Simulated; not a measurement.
# GaP: 6 runs along one coordinate

System: GaP (P2₁, 4 atoms in the cell).
Method: DFT PBEsol, scalar-relativistic, plane waves, PAW, PAW set soft_1, no spin polarisation.

The 6 runs differ only in the geometry, by an even scaling of the cell at fixed fractional positions. The structure derives from a Materials Project entry.

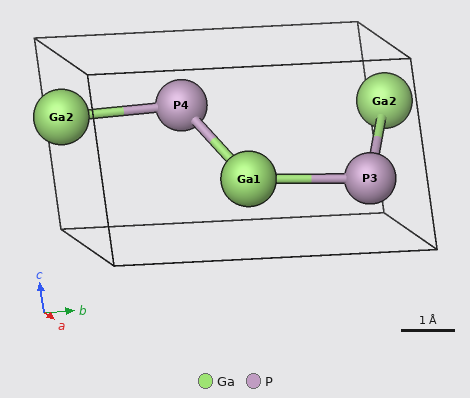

Figure 1. The structure of run 4 (ball-and-stick view of the cell of the calculation, set on other vectors, seen slightly off an axis; atoms are numbered from 1 in the order of the input).

**Input of run 4**
```yaml
crystal:
  lattice:
    - [3.8331308375, 0.0, 0.0]
    - [-1.9165654187, 3.3195886813, 0.0]
    - [0.0, 0.0, 6.3187970033]
  atoms:
    - { symbol: Ga, position: [0.6513528142, 0.3333333333, 0.5000605431] }
    - { symbol: Ga, position: [0.3486471858, 0.6666666667, 6.05431e-05] }
    - { symbol: P, position: [0.6806029859, 0.3333333333, 0.8739394569] }
    - { symbol: P, position: [0.3193970141, 0.6666666667, 0.3739394569] }
basis:
  ecutwfc: 420
kpoints:
  mp_grid: { grid: [9, 9, 4] }
hamiltonian:
  xc: pbesol
  pseudopotentials: { kind: paw, paw: { folder: soft_1 } }
scf:
  occupations: { method: gaussian, width: 0.05 }
output:
  forces: true
  stress: true
  eigenvalues: true
```

Command:
```bash
dft run input.yaml --threads 1 --pin off --max-ram 2048MiB --backend cpu --events-out ev --progress --plain --runs-dir out
```

Lattice vectors (Å) and fractional positions of run 4:
```
   3.833131    0.000000    0.000000
  -1.916565    3.319589    0.000000
   0.000000    0.000000    6.318797
Ga  0.651353  0.333333  0.500061
Ga  0.348647  0.666667  0.000061
P   0.680603  0.333333  0.873939
P   0.319397  0.666667  0.373939
```

Run 5 differs from it as follows:
```diff
-    - [3.8331308375, 0.0, 0.0]
-    - [-1.9165654187, 3.3195886813, 0.0]
-    - [0.0, 0.0, 6.3187970033]
+    - [3.8649458234, 0.0, 0.0]
+    - [-1.9324729117, 3.3471412674, 0.0]
+    - [0.0, 0.0, 6.3712430184]
```

**Results, with one run withheld**

```tsv
run	volume per atom (Å³)	free energy per atom, from the lowest run given (meV)	pressure (GPa)	gap on the mesh (eV)
1	18.631	32.20	7.56	1.25
2	19.110	13.86	4.74	1.30
3	19.604	3.26	2.19	1.33
4	20.101	0.00	−0.04	1.26
5	20.605	?	?	?
6	21.646	27.80	−5.35	1.08
```

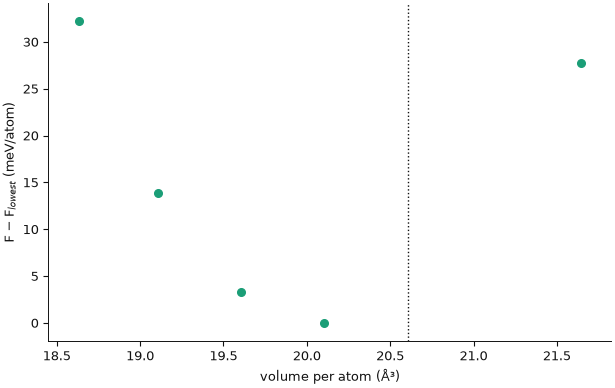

Figure 2. Free energy per atom of the runs given; the dotted line marks run 5.

What should run 5 give?

A cubic polynomial in V^(−2/3) (the Birch–Murnaghan form), fitted to the 5 runs given, misses them by at most 0.01 meV per atom. With x = V^(−2/3) − 0.13675 Å⁻², it reads F = 1.3487 + 1881.4 x + 6.5849e+05 x² + 1.2476e+06 x³ (meV per atom). At run 5 it gives 3.34 meV per atom, and the run itself gives 3.33. The slope of the fit gives a pressure −dF/dV of −2.03 GPa there, and the run prints −2.03 GPa. The fit has its minimum at 20.090 Å³ per atom, where V d²F/dV² gives 84.8 GPa. Cell shape and fractional positions are held, so this is the stiffness under even scaling; the relaxed bulk modulus wasn't computed. The gap on the mesh lies between 1.08 eV (run 6) and 1.33 eV (run 3); run 5 has 1.20 eV. These are gaps of this functional on this mesh, which can miss the band edges; they aren't the measured gap.

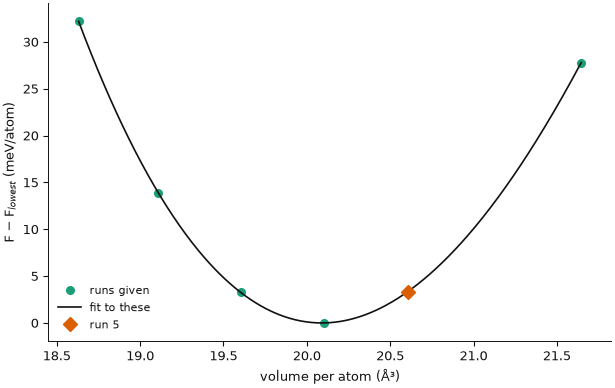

Figure 3. The fit and the withheld run.

**Output, shortened to warnings, some set-up lines, iterations and results (run 5)**
```
Warning: [file] the record states the generating functional pbe (its physics header spells it `PBE`), which answers neither for hamiltonian.xc's functional nor for the pbesol family's — results may be inconsistent (PPs are generated against a specific XC)
Warning: [file] the record states the generating functional pbe (its physics header spells it `PBE`), which answers neither for hamiltonian.xc's functional nor for the pbesol family's — results may be inconsistent (PPs are generated against a specific XC)
Basis set: ecut = 420 eV, 1641 PW (Γ), exchange–correlation on 54×54×90 points (8 copies of the dense FFT grid, shifted against one another)
Symmetry: 2 space group operations
k-points: 123 of 324 (time reversal used)
Initial density: superposition of atomic densities (chi_scale 0.1, normalization cell, long waves kept (reshape's long-wave potential 0.00 eV rms))
[...]
SCF iter   1: F=—  HF=-8968.376501 eV  |F-HF|=—  |Δ(HF+E_count)|=         —  Δρ=4.41e-2  dr2=1.23e0  ethr=3.10e-3  ⟨swp⟩=7.0  Hψ=14503  notcnv=0
SCF iter   2: F=—  HF=-8968.140464 eV  |F-HF|=—  |Δ(HF+E_count)|=   2.36e-1  Δρ=2.53e-2  dr2=3.65e-1  ethr=3.10e-3  ⟨swp⟩=2.0  Hψ=4182  notcnv=0
SCF iter   3: F=—  HF=-8968.084877 eV  |F-HF|=—  |Δ(HF+E_count)|=   5.56e-2  Δρ=5.04e-3  dr2=2.08e-2  ethr=1.02e-3  ⟨swp⟩=2.3  Hψ=5085  notcnv=0
SCF iter   4: F=—  HF=-8968.067706 eV  |F-HF|=—  |Δ(HF+E_count)|=   1.72e-2  Δρ=1.89e-3  dr2=4.79e-3  ethr=5.78e-5  ⟨swp⟩=2.0  Hψ=5416  notcnv=0
SCF iter   5: F=—  HF=-8968.067961 eV  |F-HF|=—  |Δ(HF+E_count)|=   2.55e-4  Δρ=8.42e-4  dr2=7.06e-4  ethr=1.33e-5  ⟨swp⟩=2.0  Hψ=4948  notcnv=0
SCF iter   6: F=—  HF=-8968.068624 eV  |F-HF|=—  |Δ(HF+E_count)|=   6.63e-4  Δρ=1.03e-4  dr2=1.22e-5  ethr=1.96e-6  ⟨swp⟩=2.2  Hψ=3944  notcnv=0
SCF iter   7: F=—  HF=-8968.068649 eV  |F-HF|=—  |Δ(HF+E_count)|=   2.50e-5  Δρ=3.19e-5  dr2=8.09e-7  ethr=3.38e-8  ⟨swp⟩=3.0  Hψ=5605  notcnv=0
SCF iter   8: F=-8968.068651 eV  HF=-8968.068651 eV  |F-HF|=2.90e-8  |Δ(HF+E_count)|=   2.00e-6  Δρ=4.86e-6  dr2=2.32e-8  ethr=2.78e-10  ⟨swp⟩=8.3  Hψ=13904  notcnv=0
SCF 1 converged in 8 iterations: F = -8968.068651 eV  dr2 = 2.32e-8
SCF converged after 8 iterations
Free energy (F): -8968.068651 eV
Harris-Foulkes:  -8968.068651 eV  (|F-HF|=2.90e-8)
Internal energy: -8968.068651 eV  (E = F + TS)
E sigma→0 (E₀):  -8968.068651 eV
Fermi energy:    7.494053 eV
--- Per-component energies (eV) ---
  E_band       = -127.661233
  E_kinetic    = 360.099440
  E_local      = -3381.630155  (includes V_loc(G=0)·N_el)
  E_nonlocal   = -118.555853
  E_hartree    = 2038.682864
  E_xc         = -269.538241
  E_vxc        = -233.698622  (∫ρ·V_xc dr)
  E_paw        = -4991.478139  (= ΣΔE_a)
  E_vpaw       = -831.239095  (= ΣTr[D̂ρ^β])
  E_aug_tail   = -0.000427  (compensation charges beyond the density's cutoff)
  E_ewald      = -2607.466291
  E_core_change = 1.818150  (= ΣΔE_core)
  E_smearing   = -0.000000  (= −TS)
  E_closure    = 0.000000  (closes the sum)
  Σ components = -8968.068651   (vs F -8968.068651, Δ=0.00e0)
--- Forces (eV/Å), atoms counted from 1 ---
  atom   1  Ga     0.08461617    -0.00280866     0.00387427
  atom   2  Ga    -0.08461617     0.00280866     0.00387427
  atom   3  P     -0.04276330    -0.00017016    -0.00387946
  atom   4  P      0.04276330     0.00017016    -0.00387946
  max |Σ_I F_I| component: 1.04e-5 eV/Å
--- Stress (GPa, compression-positive) ---
       -2.004858       0.148403       0.000000
        0.148403      -1.954959       0.000000
        0.000000       0.000000      -2.122726
  P = ⅓ Tr σ = -2.0275 GPa (-20.275 kbar)
```

Warnings of the run: the PAW datasets were made with another functional.

Cost: 6 timed runs behind this (PBEsol single point; inputs of 4 atoms) needed 38 to 41 s of wall time each (median 40 s), on one thread of Arm Neoverse N1. The hosts were shared with other jobs. The program was a development build.
